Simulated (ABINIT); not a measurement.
## Dielectric calculation of KZnF$_{3}$ (part 1 of 3)

- system: KZnF$_{3}$ (Pm-3m, 5 atoms in the cell)
- method: Kohn-Sham DFT of a periodic cell, LDA, PseudoDojo NC SR LDA v0.4.1 standard, no spin polarisation (ABINIT 10.8.3)

The structure derives from an entry of the Crystallography Open Database.

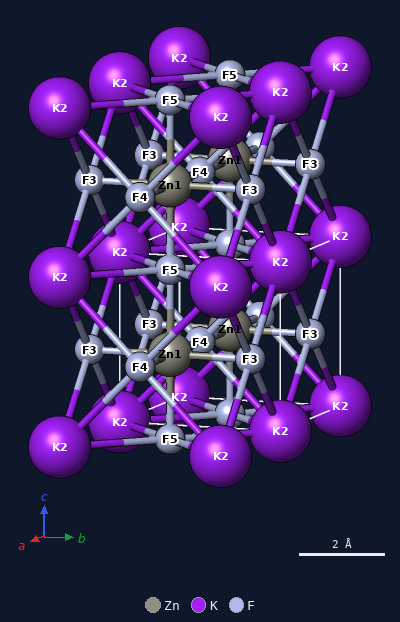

*The input geometry (ball-and-stick view of the cell of the calculation, repeated 2 × 1 × 2, seen slightly off an axis; atoms are numbered from 1 in the order of the input). An atom can appear more than once, as a periodic image.*

Results in brief:

```json
{"quantity": "outcome", "value": "converged"}
{"quantity": "space group (tolerance 0.01 Å)", "value": "Pm-3m (221)"}
{"quantity": "electrons treated", "value": "50"}
{"quantity": "free energy", "value": "−8511.5690 eV"}
{"quantity": "Fermi energy", "value": "1.258 eV"}
{"quantity": "pressure", "value": "−5.24 GPa"}
{"quantity": "largest force (length of the vector)", "value": "under 0.001 eV/Å"}
{"quantity": "ε∞ (xx, yy, zz)", "value": "2.44, 2.44, 2.44"}
{"quantity": "Born charges (mean of the diagonal)", "value": "Zn1 (2.33 e); K2 (1.20 e); all 3 F atoms (−1.17 e)"}
{"quantity": "hardware", "value": "1 thread of Arm Neoverse V2, 112 GiB of memory available, shared host"}
{"quantity": "wall time", "value": "12 min"}
{"quantity": "peak memory", "value": "0.28 GiB"}
```

Notes:

The cell is under a tension of 5.2 GPa at this level, so it is not at its volume of zero pressure.

The input:
```
ndtset 3

pp_dirpath "./"
pseudos "Zn.upf, K.upf, F.upf"

acell 7.6533908047 7.6533908047 7.6533908047
rprim
     1.0000000000     0.0000000000     0.0000000000
     0.0000000000     1.0000000000     0.0000000000
     0.0000000000     0.0000000000     1.0000000000
ntypat 3
znucl 30 19 9
natom 5
typat 1 2 3 3 3
xred
            1/2            1/2            1/2
            0.0            0.0            0.0
            1/2            0.0            1/2
            0.0            1/2            1/2
            1/2            1/2            0.0

ecut 40.0

ngkpt 4 4 4
nshiftk 1
shiftk 0.5 0.5 0.5

ixc 7

nband 25
occopt 1

nstep 80
diemac 6.0

prteig 0
prtebands 0
prtwf 0
prtden 0
prtpot 0

kptopt1 1
tolvrs1 1.0e-15
prtwf1 1

iscf2 -3
rfelfd2 2
rfdir2 1 1 1
getwfk2 1
kptopt2 2
nqpt2 1
qpt2 0.0 0.0 0.0
tolwfr2 1.0e-18
prtwf2 1

rfelfd3 3
rfdir3 1 1 1
getwfk3 1
getddk3 2
kptopt3 2
nqpt3 1
qpt3 0.0 0.0 0.0
tolvrs3 1.0e-8
```

File mrgddb.in:
```
merged_DDB
KZnF3
2
runo_DS1_DDB
runo_DS3_DDB
```

File anaddb.abi:
```
ddb_filepath "merged_DDB"
output_file "anaddb.abo"
outdata_prefix "ana"
asr 1
chneut 1
dipdip 1
dieflag 2
enunit 0
```

Launched with:
```bash
abinit run.abi > log 2>&1
mrgddb < mrgddb.in > mrgddb.log 2>&1
anaddb anaddb.abi > anaddb.log 2>&1
```

The program's output:
```
.Version 10.8.3 of ABINIT
 DATASET    1 : space group Pm -3 m (#221); Bravais cP (primitive cubic)
================================================================================
 Values of the parameters that define the memory need for DATASET  1.
     intxc =       0    ionmov =       0      iscf =       7    lmnmax =       6
     lnmax =       6     mgfft =      45  mpssoang =       3    mqgrid =    3001
     natom =       5  nloc_mem =       1    nspden =       1   nspinor =       1
    nsppol =       1      nsym =      48    n1xccc =    2501    ntypat =       3
    occopt =       1   xclevel =       1
       mpw =        5442          nfft =       91125          nkpt =           4
================================================================================
================================================================================

 DATASET    2 : space group Pm -3 m (#221); Bravais cP (primitive cubic)
================================================================================
 Values of the parameters that define the memory need for DATASET  2 (RF).
     intxc =       0      iscf =      -3    lmnmax =       6     lnmax =       6
     mgfft =      45  mpssoang =       3    mqgrid =    3001     natom =       5
  nloc_mem =       1    nspden =       1   nspinor =       1    nsppol =       1
      nsym =      48    n1xccc =    2501    ntypat =       3    occopt =       1
   xclevel =       1
      nfft =       91125          nkpt =          32
================================================================================
================================================================================

 DATASET    3 : space group Pm -3 m (#221); Bravais cP (primitive cubic)
================================================================================
 Values of the parameters that define the memory need for DATASET  3 (RF).
     intxc =       0      iscf =       7    lmnmax =       6     lnmax =       6
     mgfft =      45  mpssoang =       3    mqgrid =    3001     natom =       5
  nloc_mem =       1    nspden =       1   nspinor =       1    nsppol =       1
      nsym =      48    n1xccc =    2501    ntypat =       3    occopt =       1
   xclevel =       1
      nfft =       91125          nkpt =          32
================================================================================
================================================================================

--------------------------------------------------------------------------------
------------- Echo of variables that govern the present computation ------------
--------------------------------------------------------------------------------
 -outvars: echo values of preprocessed input variables --------
            acell      7.6533908047E+00  7.6533908047E+00  7.6533908047E+00 Bohr
              amu      6.53900000E+01  3.90983000E+01  1.89984032E+01
           diemac      6.00000000E+00
             ecut      4.00000000E+01 Hartree
           getddk1          0
           getddk2          0
           getddk3          2
           getwfk1          0
           getwfk2          1
           getwfk3          1
             iscf1          7
             iscf2         -3
             iscf3          7
              ixc           7
           jdtset        1    2    3
           kptopt1          1
           kptopt2          2
           kptopt3          2
         kptrlatt        4    0    0      0    4    0      0    0    4
          kptrlen      3.06135632E+01
            natom           5
            nband1         25
            nband2         25
            nband3         25
           ndtset           3
            ngfft          45      45      45
             nkpt1          4
             nkpt2         32
             nkpt3         32
             nqpt1          0
             nqpt2          1
             nqpt3          1
            nstep          80
             nsym          48
           ntypat           3
        optdriver1          0
        optdriver2          1
        optdriver3          1
           prtden           0
        prtebands           0
           prteig           0
            prtwf1          1
            prtwf2          1
            prtwf3          0
           rfelfd1          0
           rfelfd2          2
           rfelfd3          3
           shiftk      5.00000000E-01  5.00000000E-01  5.00000000E-01
          spgroup         221
           tolvrs1     1.00000000E-15
           tolvrs2     0.00000000E+00
           tolvrs3     1.00000000E-08
           tolwfr1     0.00000000E+00
           tolwfr2     1.00000000E-18
           tolwfr3     0.00000000E+00
            typat      1  2  3  3  3
           xangst      2.0249999986E+00  2.0249999986E+00  2.0249999986E+00
                       0.0000000000E+00  0.0000000000E+00  0.0000000000E+00
                       2.0249999986E+00  0.0000000000E+00  2.0249999986E+00
                       0.0000000000E+00  2.0249999986E+00  2.0249999986E+00
                       2.0249999986E+00  2.0249999986E+00  0.0000000000E+00
            xcart      3.8266954023E+00  3.8266954023E+00  3.8266954023E+00
                       0.0000000000E+00  0.0000000000E+00  0.0000000000E+00
                       3.8266954023E+00  0.0000000000E+00  3.8266954023E+00
                       0.0000000000E+00  3.8266954023E+00  3.8266954023E+00
                       3.8266954023E+00  3.8266954023E+00  0.0000000000E+00
             xred      5.0000000000E-01  5.0000000000E-01  5.0000000000E-01
                       0.0000000000E+00  0.0000000000E+00  0.0000000000E+00
                       5.0000000000E-01  0.0000000000E+00  5.0000000000E-01
                       0.0000000000E+00  5.0000000000E-01  5.0000000000E-01
                       5.0000000000E-01  5.0000000000E-01  0.0000000000E+00
            znucl       30.00000   19.00000    9.00000

================================================================================

 chkinp: Checking input parameters for consistency, jdtset=   1.

 chkinp: Checking input parameters for consistency, jdtset=   2.

 chkinp: Checking input parameters for consistency, jdtset=   3.

================================================================================
== DATASET  1 ==================================================================

--- !DatasetInfo
iteration_state: {dtset: 1, }
dimensions: {natom: 5, nkpt: 4, mband: 25, nsppol: 1, nspinor: 1, nspden: 1, mpw: 5442, }
cutoff_energies: {ecut:  40.0, pawecutdg:  -1.0, }
electrons: {nelect:   5.00000000E+01, charge:   0.00000000E+00, occopt:   1.00000000E+00, tsmear:   1.00000000E-02, }
meta: {optdriver: 0, ionmov: 0, optcell: 0, iscf: 7, paral_kgb: 0, }
...

 Exchange-correlation functional for the present dataset will be:
  LDA: Perdew-Wang 92 LSD fit to Ceperley-Alder data - ixc=7
  J.P.Perdew and Y.Wang, PRB 45, 13244 (1992)

 Real(R)+Recip(G) space primitive vectors, cartesian coordinates (Bohr,Bohr^-1):
 R(1)=  7.6533908  0.0000000  0.0000000  G(1)=  0.1306610  0.0000000  0.0000000
 R(2)=  0.0000000  7.6533908  0.0000000  G(2)=  0.0000000  0.1306610  0.0000000
 R(3)=  0.0000000  0.0000000  7.6533908  G(3)=  0.0000000  0.0000000  0.1306610
 Unit cell volume ucvol=  4.4829270E+02 bohr^3
 Angles (23,13,12)=  9.00000000E+01  9.00000000E+01  9.00000000E+01 degrees

 getcut: wavevector=  0.0000  0.0000  0.0000  ngfft=  45  45  45
         ecut(hartree)=     40.000   => boxcut(ratio)=   2.01931

--- Pseudopotential description ------------------------------------------------
- pspini: atom type   1  psp file is ./Zn.upf
  30.00000  20.00000  180309                  znucl, zion, pspdat
12 -1012 2 -1 1296                            pspcod,pspxc,lmax,lloc,mmax
     nproj     2     2     2

- pspini: atom type   2  psp file is ./K.upf
  19.00000   9.00000  180309                  znucl, zion, pspdat
12 -1012 2 -1 2170                            pspcod,pspxc,lmax,lloc,mmax
     nproj     2     2     2

- pspini: atom type   3  psp file is ./F.upf
   9.00000   7.00000  201202                  znucl, zion, pspdat
12 -1012 2 -1 824                             pspcod,pspxc,lmax,lloc,mmax
     nproj     2     2     1

   2.48925671E+03                                ecore*ucvol(ha*bohr**3)
--------------------------------------------------------------------------------

================================================================================

--- !BeginCycle
iteration_state: {dtset: 1, }
solver: {iscf: 7, nstep: 80, nline: 4, wfoptalg: 0, }
tolerances: {tolvrs: 1.00E-15, }
...

     iter   Etot(hartree)      deltaE(h)  residm     vres2
 ETOT  1  -299.86116158285    -2.999E+02 2.479E-01 4.084E+04
 ETOT  2  -292.99164688090     6.870E+00 2.774E-01 9.813E+04
 ETOT  3  -309.58845933630    -1.660E+01 2.924E-01 1.347E+04
 ETOT  4  -311.69018244726    -2.102E+00 2.462E-01 5.378E+03
 ETOT  5  -312.46197252982    -7.718E-01 2.114E-01 2.310E+03
 ETOT  6  -312.50186543221    -3.989E-02 7.126E-03 2.385E+03
 ETOT  7  -312.65053721058    -1.487E-01 1.049E-03 1.236E+03
 ETOT  8  -312.71570585265    -6.517E-02 3.306E-04 7.301E+02
 ETOT  9  -312.70985828969     5.848E-03 5.986E-06 7.759E+02
 ETOT 10  -312.75646511764    -4.661E-02 3.889E-03 1.325E+02
 ETOT 11  -312.76825399319    -1.179E-02 3.433E-05 9.044E+01
 ETOT 12  -312.78137937259    -1.313E-02 5.153E-05 4.564E+01
 ETOT 13  -312.78446438834    -3.085E-03 5.856E-06 3.482E+01
 ETOT 14  -312.79436872575    -9.904E-03 2.824E-04 2.609E-02
 ETOT 15  -312.79438931795    -2.059E-05 1.124E-06 1.117E-02
 ETOT 16  -312.79439220860    -2.891E-06 1.722E-07 4.612E-04
 ETOT 17  -312.79439229404    -8.543E-08 4.839E-09 8.832E-05
 ETOT 18  -312.79439232325    -2.922E-08 8.092E-11 3.672E-06
 ETOT 19  -312.79439232441    -1.152E-09 7.549E-12 2.584E-07
 ETOT 20  -312.79439232445    -3.848E-11 3.291E-13 1.263E-07
 ETOT 21  -312.79439232447    -2.444E-11 1.224E-12 1.719E-09
 ETOT 22  -312.79439232447     1.933E-12 8.915E-15 1.709E-10
 ETOT 23  -312.79439232447    -3.865E-12 2.967E-16 2.150E-12
 ETOT 24  -312.79439232449    -2.126E-11 8.858E-18 1.231E-13
 ETOT 25  -312.79439232448     1.745E-11 9.729E-19 1.642E-15
 ETOT 26  -312.79439232447     8.640E-12 6.326E-20 2.002E-16

 At SCF step   26       vres2   =  2.00E-16 < tolvrs=  1.00E-15 =>converged.

 Cartesian components of stress tensor (hartree/bohr^3)
  sigma(1 1)=  1.78269834E-04  sigma(3 2)=  0.00000000E+00
  sigma(2 2)=  1.78269834E-04  sigma(3 1)=  0.00000000E+00
  sigma(3 3)=  1.78269834E-04  sigma(2 1)=  0.00000000E+00
```
